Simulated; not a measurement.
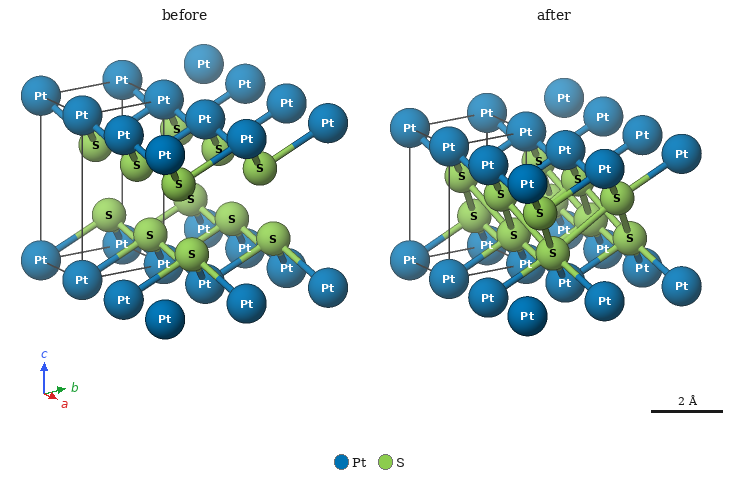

The structure of a crystal of PtS₂ (set up in P-3m1) before (left) and after (right) a relaxation, at one scale.

Style: ball-and-stick. Shown: the cell of the calculation, repeated 3 × 2 × 1 with one cell outlined, slightly off an axis.

Case: relaxed at 50 GPa.

The calculation used DFT PBEsol, scalar-relativistic, plane waves, PAW. (plane-wave cutoff 420 eV; k-point mesh 12 × 12 × 8; occupations gaussian; smearing width 0.02 eV; target pressure 50 GPa; no spin polarisation; cell and atoms relaxed; force threshold 0.001 eV/Å; at most 60 steps)

### Summarise the run.

The run was cut off at its time limit before it had confirmed the relaxation, so the last structure need not be the relaxed one. The largest moves relative to the cell, 0.21 Å, are those of S atoms. Pt stays in place. The volume changes by −27.9 %, with a = b 3.572 → 3.380 Å (−5.4 %), c 4.768 → 3.837 Å (−19.5 %). Some distances before and after: S–S 3.145 → 2.454 Å, Pt–S 2.384 → 2.278 Å. The space group stays P-3m1 (No. 164). Over 6 geometry steps the energy rises by 470 meV per atom. With the target pressure of 50 GPa, the enthalpy E + pV changes by −1060 meV per atom. The pressure goes from −0.01 to 50.10 GPa.

Timing: the PBEsol cell relaxation behind this (3 atoms in its input) was stopped at its time limit after 85 s of wall time on one thread of Arm Neoverse N1, with a peak memory of 0.4 GiB. Launch command: `dft run input.yaml --threads 1 --pin off --max-ram 1228MiB --backend cpu --events-out ev --progress --plain --runs-dir out`. The host was shared, so the time is rough. The program was a development build.
